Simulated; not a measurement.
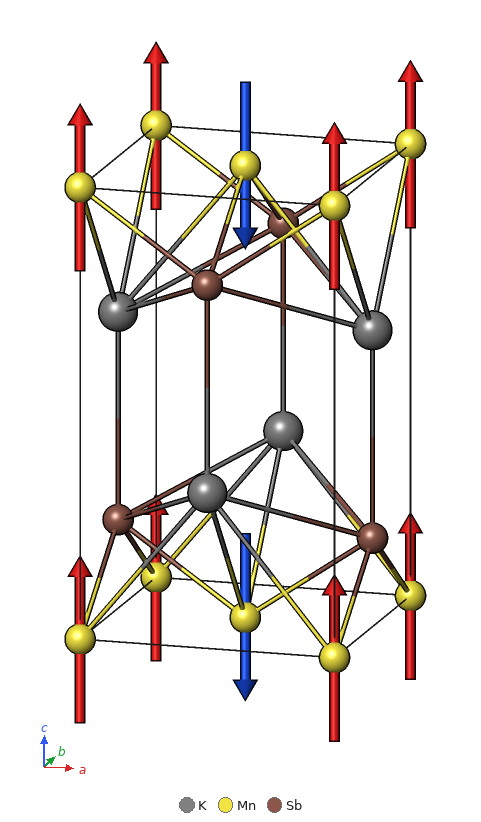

The figure gives a ball-and-stick picture of the atoms, viewed slightly off an axis. Atoms at the boundary of the simulation cell (the box) are drawn once for each face, edge or corner they touch. Arrows are the site magnetic moments above 0.25 μB; longer means larger, and red and blue are up and down (without spin-orbit coupling the axis itself is arbitrary).

This is the lowest state found for KMnSb. The numbers come from DFT, PAW plane waves, HSE06, using E_cut = 420 eV, a 4×4×3 grid in reciprocal space, Fermi-Dirac smearing of 0.1 eV, collinear spins.

Q: How are the moments ordered?

A: Antiferromagnetic (within this cell). Site moments: 1 Mn +4.4 μB and 1 Mn −4.4 μB. The net spin moment of the whole cell is 0.0 μB.

The geometry is that of a structure as deposited in the Crystallography Open Database, scaled to 98.6 % of the listed volume, without relaxation. It was the input of a calculation with the program.

The run behind this (6 atoms in its input) took 5.4 min on 2 threads (processor not recorded). The program was a development build.
